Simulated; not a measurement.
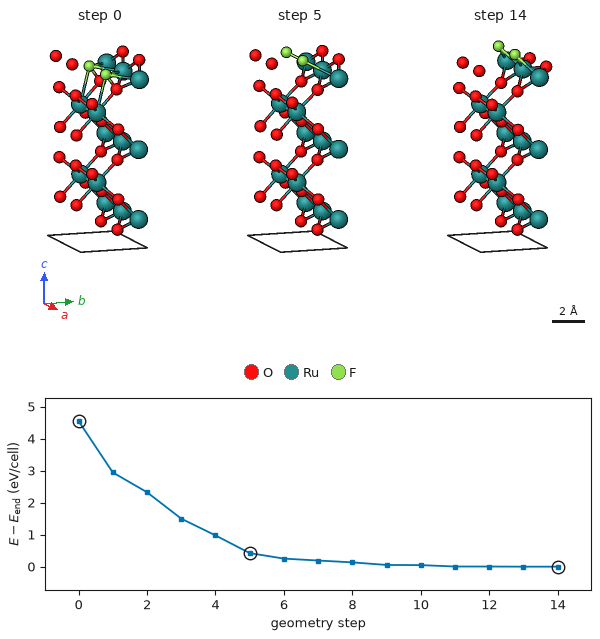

Frames of a constrained relaxation of a slab of composition Ru$_{5}$O$_{10}$F (cut from the P4_2/mnm phase), marked on the history of the run. Style: ball-and-stick. Shown: the 2 × 1 repeat of the cell, outlined in the plane, without the vacuum (origin shifted), slightly off an axis.

Case: F put at a hollow O-O site. The slab is the (1 0 0) face of RuO2 with F on it. 7 atoms are held fixed.

Computed with DFT PBE, scalar-relativistic, plane waves, PAW.

The input:
```yaml
crystal:
  lattice:
    - [3.1192023544, 0.0, 0.0]
    - [0.0, 4.5229997755, 0.0]
    - [0.0, 0.0, 29.8039188572]
  atoms:
    - { symbol: O, position: [0.0, 0.3056688709, 0.2851973944] }
    - { symbol: Ru, position: [0.5, 0.5, 0.3146888065] }
    - { symbol: O, position: [0.0, 0.6943311291, 0.3441802186] }
    - { symbol: O, position: [0.5, 0.1943311291, 0.3610766738] }
    - { symbol: Ru, position: [0.0, 0.0, 0.3905680859] }
    - { symbol: O, position: [0.5, 0.8056688709, 0.420059498] }
    - { symbol: O, position: [0.0, 0.3056688709, 0.4369559533] }
    - { symbol: Ru, position: [0.5, 0.4996376307, 0.4663414339] }
    - { symbol: O, position: [0.0, 0.6937959076, 0.4958238007] }
    - { symbol: O, position: [0.5, 0.1935395352, 0.5132176943] }
    - { symbol: Ru, position: [0.0, -0.0036126832, 0.5426334228] }
    - { symbol: O, position: [0.5, 0.8033674949, 0.5722194973] }
    - { symbol: O, position: [0.0, 0.2926556638, 0.5903063138] }
    - { symbol: Ru, position: [0.5, 0.5125890533, 0.6184009524] }
    - { symbol: O, position: [0.0, 0.6304910466, 0.6509162696] }
    - { symbol: F, position: [1.0, 0.1304910466, 0.6240741618] }
basis:
  ecutwfc: 420
kpoints:
  mp_grid: { grid: [9, 7, 1] }
hamiltonian:
  xc: pbe
scf:
  occupations: { method: gaussian, width: 0.1 }
output:
  forces: true
  eigenvalues: true
  write_density: true
  write_potential: true
  elf: true
  volumetric_format: npy
relax:
  adjacent_minimum: "off"
  f_tol: 0.03
  max_steps: 70
  constraints: [{ sites: [0, 1, 2, 3, 4, 5, 6] }]
efield:
  axis: 3
  dipole_correction: true
  ramp_width: 0.04
```

Command:
```bash
dft run input.yaml --threads 4 --pin off --max-ram 10240MiB --backend cpu --events-out ev --progress --plain --runs-dir out
```

**What happens along the run?**

F16 moves most: 1.40 Å at 26° to the normal (+c side). By element the largest moves are F 1.40 Å, O 0.66 Å, Ru 0.14 Å. The cell stays as it was. Among the contacts that change: Ru11–F16 2.502 → 3.861 Å, O13–F16 1.245 → 2.395 Å, O12–Ru14 1.904 → 2.051 Å, O13–Ru14 2.031 → 2.124 Å. Near contacts open: O13–F16 (1.25 → 2.39 Å). Bond angles that change, for instance: Ru14–O13–Ru14 100.4° → 94.5°, O12–Ru11–O13 88.8° → 93.0°, Ru11–O13–Ru14 129.5° → 132.3°. The energy falls by 4.550 eV per cell of the calculation in 14 geometry steps. Largest force component left free by the constraints: 10 eV/Å at the start, 0.021 eV/Å at the end. From step 0 to 5: F16 moves most (0.92 Å), energy −4.126 eV per cell of the calculation. From step 5 to 14: F16 moves most (0.89 Å), energy −0.424 eV per cell of the calculation.

Limits of the set-up: the cell has an odd number of electrons but was run without spin polarisation; the periodic images lie only 3.1 Å apart, so the values are limited by the cell's size.

Time and hardware: the PBE relaxation behind this (16 atoms in its input) took 7.7 min on 4 threads of Arm Neoverse V1, with a peak memory of 1.4 GiB. The host was shared with other jobs. The program was a development build.
